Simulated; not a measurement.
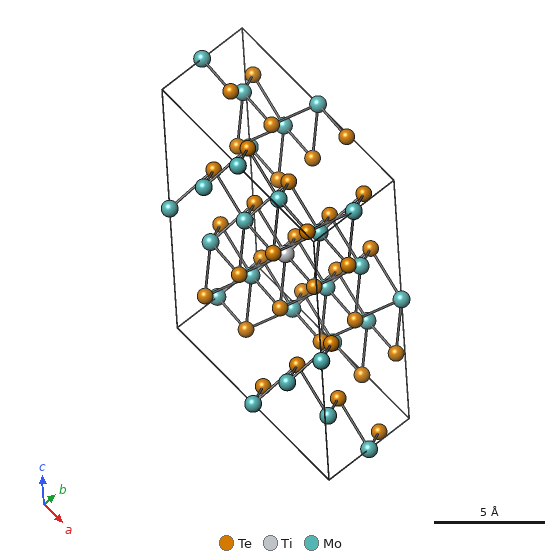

A ball-and-stick rendering, viewed slightly off an axis. Thin lines show the supercell, with boundary atoms drawn in all their periodic places. The host is Te2Mo, in a cell of 48 sites, and the cell is neutral.

**Where does the cell differ from the host, and how?**

Titanium on a molybdenum site (a substitutional impurity). It is bonded to six Te in a trigonal prismatic arrangement at about 2.7 Å.

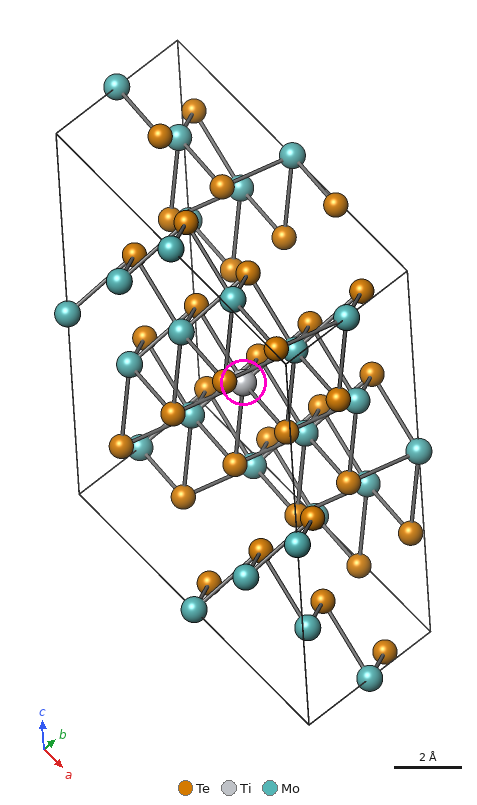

The same cell with a ring at the defect's site.

Its origin is a structure listed in the Materials Project, repeated into a supercell with a point defect put in. Earlier steps of the study, as a rule a relaxation of our own, may have changed the cell and positions, so they can lie some per cent off the listed ones. It was set up as input for a calculation with the program.

Time and hardware: the PBE+D3(BJ) relaxation behind this (48 atoms in its input) was stopped at its time limit after 22 min of wall time on 4 threads of virtual AMD Turin (Zen 5), with a peak memory of 7.1 GiB. The machine was shared with other jobs. The program was a development build.
